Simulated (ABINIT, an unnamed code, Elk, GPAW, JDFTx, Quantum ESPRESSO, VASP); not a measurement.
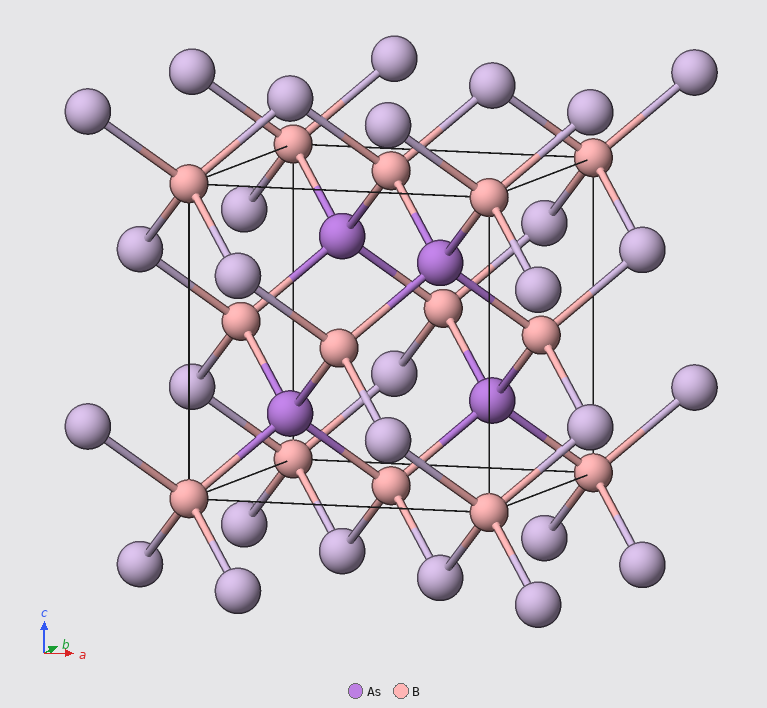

BAs, zinc blende type, space group F-43m (No. 216), a = 4.777 Å, b = 4.777 Å, c = 4.777 Å, α = 90.00°, β = 90.00°, γ = 90.00° (13.63 Å³/atom). A ball-and-stick rendering, viewed slightly off an axis. Lines trace the edges of the conventional unit cell. Every bond is drawn to its end, so some atoms lie outside the box, in fainter colours. The cell is a structure as deposited in the Crystallography Open Database.

The cell was scaled uniformly, at fixed shape and fractional positions, in eight programs or potential sets. Alike in all runs: functional PBE; k mesh 10 × 10 × 10 on the run's cell of 2 atoms; occupations fermi-dirac, width 0.05 eV; no spin polarisation; no spin-orbit coupling.

Energies from Elk (all-electron):

| volume (Å³/atom) | E − E(lowest point) (meV/atom) |
| --- | --- |
| 12.809 | 40.72 |
| 13.081 | 22.18 |
| 13.354 | 9.58 |
| 13.626 | 2.36 |
| 13.899 | 0.00 |
| 14.171 | 2.03 |
| 14.444 | 8.04 |

### What equilibrium volume and bulk modulus do these points give?

V0 = 13.90 Å³/atom (a0 = 4.809 Å), B0 = 131 GPa and B0′ = 4.1. V0 lies 2.0 % above the volume of the cell as given.

The same fit in all programs:

| program | V0 (Å³/atom) | a0 (Å) | B0 (GPa) | B0′ |
| --- | --- | --- | --- | --- |
| Elk (all-electron) | 13.90 | 4.809 | 131 | 4.1 |
| Quantum ESPRESSO (SSSP 1.3 efficiency) | 13.97 | 4.817 | 132 | 4.1 |
| unnamed-code LAPW (all-electron) | 13.90 | 4.809 | 131 | 4.1 |
| unnamed code (unnamed-code PAW soft_1) | 13.90 | 4.809 | 131 | 4.1 |
| GPAW (PAW data 1.2.1) | ? | ? | ? | ? |
| JDFTx (PseudoDojo 0.5 standard) | 13.90 | 4.809 | 131 | 4.1 |
| VASP (PBE potentials, release 64 As, B) | 13.97 | 4.817 | 132 | 4.1 |
| ABINIT (JTH PAW PBE v2.0) | 13.92 | 4.811 | 131 | 4.1 |

### Estimate the row of GPAW (PAW data 1.2.1).

V0 = 13.96 Å³/atom, a0 = 4.816 Å, B0 = 132 GPa and B0′ = 4.1. The other rows span 13.90 to 13.97 Å³/atom and 131 to 132 GPa.

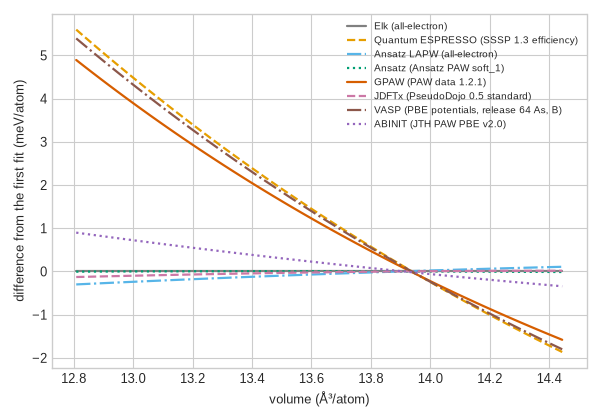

Each fitted curve, counted from its own minimum, less that of Elk (all-electron). With one functional throughout, the spread comes from potentials, basis sets and numerical settings; B0′ is uncertain by a few tenths over so narrow a range.

Wall time of the runs with 2 atoms in the input, where recorded: PBE equation of state in the unnamed code (2 runs), 10 to 71 s each on one thread. The times give a sense of scale. The hosts were shared with other jobs. The unnamed code was a development build. The version of Quantum ESPRESSO was 7.5.
